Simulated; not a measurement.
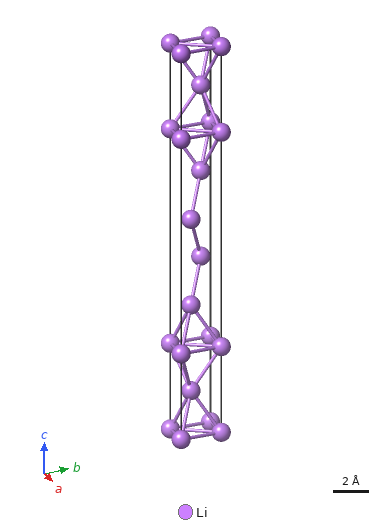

View slightly off an axis, drawn as a ball-and-stick model. The lines enclose the conventional unit cell; boundary atoms appear with their images.

### How many atoms does the box hold, once sharing is allowed for?

9 (lithium), counting shared atoms by their share.

### State the lattice type.

Rhombohedral (trigonal R) lattice; the crystal system is trigonal.

### What is the Hermann-Mauguin symbol of the space group?

R-3m (No. 166), with Li on 3a and Li on 6c.

### What structure family is shown?

Α-samarium (9R) type.

The structure was taken from a measured structure from the Crystallography Open Database. Earlier steps of the study may have refined or changed the cell and positions. It went into a calculation with the program.

Cost: the run behind this (3 atoms in its input) took 3 min on one thread (processor not recorded). The program was a development build.
